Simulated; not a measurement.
**CaCl2: 7 runs along one coordinate**

System: CaCl2 (P4₂/mnm, 6 atoms in the cell).
Method: Kohn-Sham DFT of a periodic cell, PBEsol, all-electron LAPW, scalar-relativistic, no spin polarisation.

The 7 runs differ only in the geometry, by an even scaling of the cell at fixed fractional positions. The structure derives from a Materials Project entry.

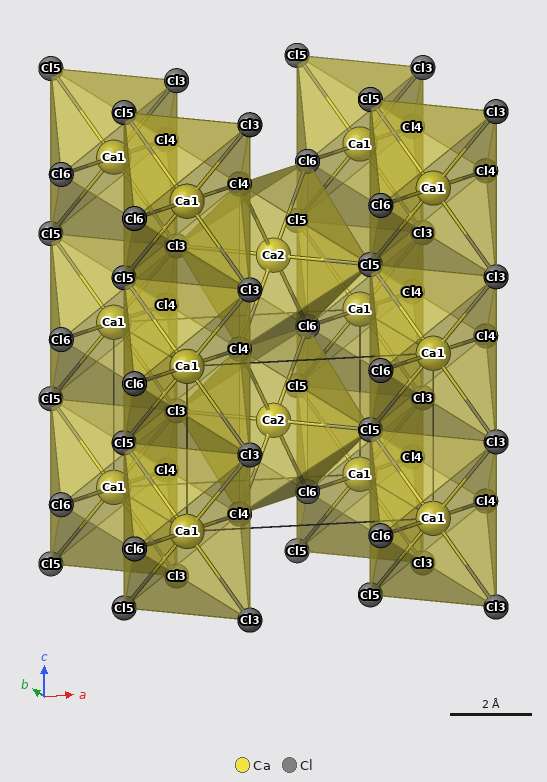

Figure 1. The structure of run 4 (polyhedral view of the cell of the calculation, repeated 1 × 1 × 2, seen slightly off an axis; polyhedra are completed across the faces of the cell; atoms are numbered from 1 in the order of the input). An atom can appear more than once, as a periodic image.

## Input of run 4
```yaml
crystal:
  lattice:
    - [6.40523845, 0.0, 0.0]
    - [0.0, 6.40523845, 0.0]
    - [0.0, 0.0, 4.18432545]
  atoms:
    - { symbol: Ca, position: [0.0, 0.0, 0.0] }
    - { symbol: Ca, position: [0.5, 0.5, 0.5] }
    - { symbol: Cl, position: [0.19679613, 0.80320387, 0.5] }
    - { symbol: Cl, position: [0.30320387, 0.30320387, 0.0] }
    - { symbol: Cl, position: [0.80320387, 0.19679613, 0.5] }
    - { symbol: Cl, position: [0.69679613, 0.69679613, 0.0] }
kpoints:
  mp_grid: { grid: [4, 4, 7] }
scf:
  occupations: { method: fermi_dirac, width: 0.05 }
hamiltonian:
  xc: pbesol
  pseudopotentials: { kind: all_electron, lapw: { basis_error: 0.001 } }
output:
  forces: true
  stress: true
  eigenvalues: true
```

Command:
```bash
dft run input.yaml --threads 4 --pin off --max-ram 12288MiB --backend cpu --events-out ev --progress --plain --runs-dir out
```

Run 3 differs from it as follows:
```diff
-    - [6.40523845, 0.0, 0.0]
-    - [0.0, 6.40523845, 0.0]
-    - [0.0, 0.0, 4.18432545]
+    - [6.3622489772, 0.0, 0.0]
+    - [0.0, 6.3622489772, 0.0]
+    - [0.0, 0.0, 4.1562418827]
```

## Results, with one run withheld

```tsv
run	volume per atom (Å³)	free energy per atom, from the lowest run given (meV)	pressure (GPa)	gap on the mesh (eV)
1	26.895	2.69	1.18	5.25
2	27.467	0.00	0.34	5.25
3	28.040	?	?	?
4	28.612	2.81	−1.07	5.23
5	29.184	7.73	−1.67	5.23
6	29.756	14.67	−2.20	5.21
7	30.328	23.41	−2.68	5.16
```

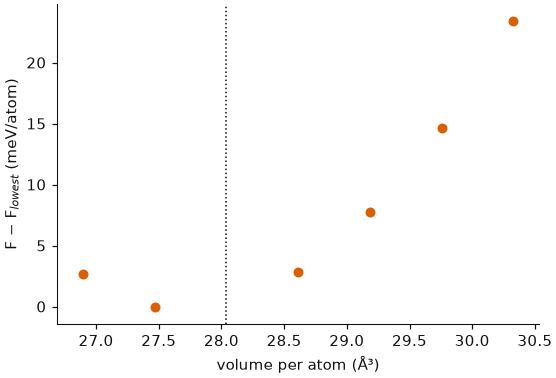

Figure 2. Free energy per atom of the runs given; the dotted line marks run 3.

What should run 3 give?

A cubic polynomial in V^(−2/3) (the Birch–Murnaghan form), fitted to the 6 runs given, misses them by under 0.01 meV per atom. With x = V^(−2/3) − 0.10677 Å⁻², it reads F = 3.1616 − 2843 x + 5.8607e+05 x² + 1.2828e+06 x³ (meV per atom). At run 3 it gives 0.14 meV per atom, and the run itself gives 0.14. The slope of the fit gives a pressure −dF/dV of −0.41 GPa there, and the run prints −0.41 GPa. The fit has its minimum at 27.721 Å³ per atom, where V d²F/dV² gives 36.5 GPa. Cell shape and fractional positions are held, so this is the stiffness under even scaling; the relaxed bulk modulus wasn't computed. The gap on the mesh goes, without turning, from 5.25 eV in run 1 to 5.16 eV in run 7; run 3 has 5.24 eV. These are gaps of this functional on this mesh, which can miss the band edges; they aren't the measured gap.

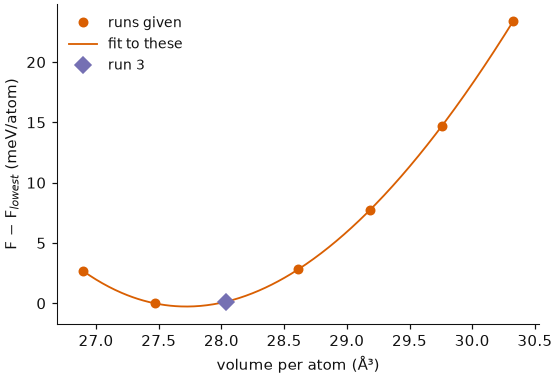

Figure 3. The fit and the withheld run.

## Output, shortened to warnings, some set-up lines, iterations and results (run 3)
```
Basis set: ecut = 189.27205347068863 eV, 1009 PW (Γ), exchange–correlation at level 2
Symmetry: 16 space group operations
k-points: 24 of 112
Initial density: superposition of atomic densities (chi_scale 0.1, normalization cell, long waves kept (reshape's long-wave potential 0.01 eV rms))
[...]
SCF iter   1: F=—  HF=-87154.858373 eV  |F-HF|=—  |Δ(HF+E_count)|=         —  Δρ=1.97e-2  dr2=1.12e0  ethr=1.21e-3  ⟨swp⟩=2.0  Hψ=8812  notcnv=0
SCF iter   2: F=—  HF=-87154.469431 eV  |F-HF|=—  |Δ(HF+E_count)|=   3.89e-1  Δρ=9.14e-3  dr2=2.45e-1  ethr=1.21e-3  ⟨swp⟩=2.1  Hψ=4180  notcnv=0
SCF iter   3: F=—  HF=-87154.500589 eV  |F-HF|=—  |Δ(HF+E_count)|=   3.12e-2  Δρ=4.60e-3  dr2=6.74e-2  ethr=2.66e-4  ⟨swp⟩=2.0  Hψ=4320  notcnv=0
SCF iter   4: F=—  HF=-87154.526703 eV  |F-HF|=—  |Δ(HF+E_count)|=         —  Δρ=6.28e-4  dr2=1.11e-3  ethr=1.21e-6  ⟨swp⟩=2.0  Hψ=7053  notcnv=0
SCF iter   5: F=—  HF=-87154.528955 eV  |F-HF|=—  |Δ(HF+E_count)|=   2.25e-3  Δρ=2.07e-4  dr2=8.63e-5  ethr=1.21e-6  ⟨swp⟩=3.0  Hψ=4365  notcnv=0
SCF iter   6: F=—  HF=-87154.529189 eV  |F-HF|=—  |Δ(HF+E_count)|=   2.33e-4  Δρ=7.14e-5  dr2=1.47e-5  ethr=9.38e-8  ⟨swp⟩=3.0  Hψ=4365  notcnv=0
SCF iter   7: F=—  HF=-87154.529242 eV  |F-HF|=—  |Δ(HF+E_count)|=   5.31e-5  Δρ=1.27e-5  dr2=5.69e-7  ethr=1.60e-8  ⟨swp⟩=3.0  Hψ=4444  notcnv=0
SCF iter   8: F=-87154.529243 eV  HF=-87154.529243 eV  |F-HF|=3.35e-8  |Δ(HF+E_count)|=   9.77e-7  Δρ=2.47e-6  dr2=1.73e-8  ethr=6.18e-10  ⟨swp⟩=3.0  Hψ=4457  notcnv=0
SCF 1 converged in 8 iterations: F = -87154.529243 eV  dr2 = 1.73e-8
SCF converged after 8 iterations
Free energy (F): -87154.529243 eV
Harris-Foulkes:  -87154.529243 eV  (|F-HF|=3.35e-8)
Internal energy: -87154.529243 eV  (E = F + TS)
E sigma→0 (E₀):  -87154.529243 eV
Fermi energy:    4.845948 eV
--- Per-component energies (eV) ---
  E_band       = -10549.740681
  E_kinetic    = 87685.225748
  E_xc         = -4916.746549
  E_electrostatic = -169923.008442  (all electrons and nuclei)
  E_smearing   = -0.000000  (= −TS)
  E_closure    = 0.000000  (closes the sum)
  E_atoms      = -87128.021097  (free atoms, spherical and without spin; not in F)
  Σ components = -87154.529243   (vs F -87154.529243, Δ=0.00e0)
  Basis errors (estimates in eV, not in F): energy 5.0e-4 per atom: plane waves 4.6e-4 (2.6e-4 summed), levels above the bands 3.2e-46, relativity 3.8e-8, radial functions 4.5e-5, core shells 1.3e-7; eigenvalues (radial functions only) 2.6e-6; not estimated: angular momenta, meshes, grids; target …
--- Forces (eV/Å), atoms counted from 1 ---
  atom   1  Ca    -0.00000000     0.00000000     0.00000000
  atom   2  Ca    -0.00000000    -0.00000000     0.00000000
  atom   3  Cl    -0.02184016     0.02184016     0.00000000
  atom   4  Cl     0.02184016     0.02184016     0.00000000
  atom   5  Cl     0.02184016    -0.02184016     0.00000000
  atom   6  Cl    -0.02184016    -0.02184016     0.00000000
  max |Σ_I F_I| component: 6.94e-18 eV/Å
--- Stress (GPa, compression-positive) ---
       -0.348025       0.000000       0.000000
        0.000000      -0.348025       0.000000
        0.000000       0.000000      -0.523508
  P = ⅓ Tr σ = -0.4065 GPa (-4.065 kbar)
```

Time and hardware: 7 timed runs behind this (PBEsol single point; inputs of 6 atoms) needed 11 to 13 s of wall time each (median 12 s), on 4 threads of AMD EPYC 7R43 (Zen 3). The hosts were shared, and the program was a development build.
